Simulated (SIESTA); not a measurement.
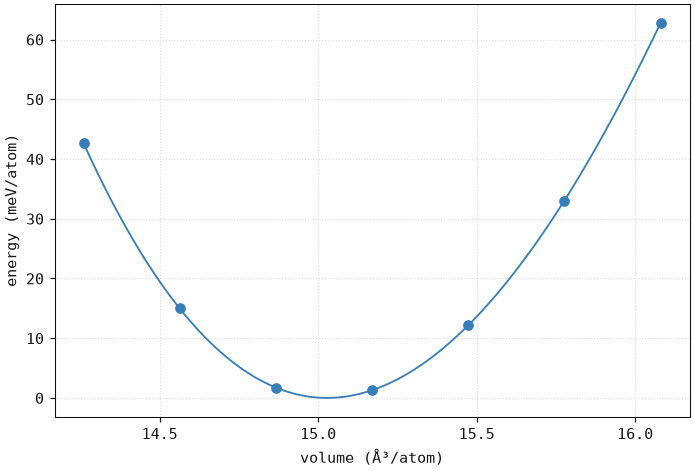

The plot gives the computed energy against volume.

How it was computed, with SIESTA 5.4.2: DFT in numerical atomic orbitals with pseudopotentials, no spin polarisation; energies at scaled volumes of the given cell, shape and fractions fixed, counted from the fit's minimum, third-order Birch-Murnaghan fit. Level: PBEsol.

Q: For which of these solids was it computed?
A. Bi, P2/m (No. 10)
B. MoPt, Pmma (No. 51)
C. CuCl₂, P4/mmm (No. 123)

A: B, MoPt: energy from 1.26 meV/atom to 62.77 meV/atom, V0 15.03 Å³/atom, B0 313 GPa. The others give: Bi, energy from 0.01 meV/atom to 21.08 meV/atom, V0 33.57 Å³/atom, B0 51.8 GPa; CuCl₂, energy from 0.01 meV/atom to 21.58 meV/atom, V0 28.77 Å³/atom, B0 40.4 GPa.

For Bi, limits of the calculation: mulliken charges of long orbitals; spin-orbit coupling left out, heavy elements; the atomic fractions, and in a volume scan the shape, are frozen while scaling, which makes layered, chain and framework solids too stiff.

For CuCl₂, limits of the calculation: mulliken charges of long orbitals; short basis over semicore shells; the atomic fractions, and in a volume scan the shape, are frozen while scaling, which makes layered, chain and framework solids too stiff.

For MoPt, limits of the calculation: mulliken charges of long orbitals; short basis over semicore shells; spin-orbit coupling left out, heavy elements; the atomic fractions, and in a volume scan the shape, are frozen while scaling, which makes layered, chain and framework solids too stiff.

Cost: 3 timed runs behind this (PBEsol equation of state; inputs of 2 to 4 atoms) took 3.1 to 17 min of wall time each, on one thread of Intel Xeon 6975P-C (Granite Rapids) or Intel Xeon Platinum 8375C (Ice Lake). The hosts were shared, so the times are rough.
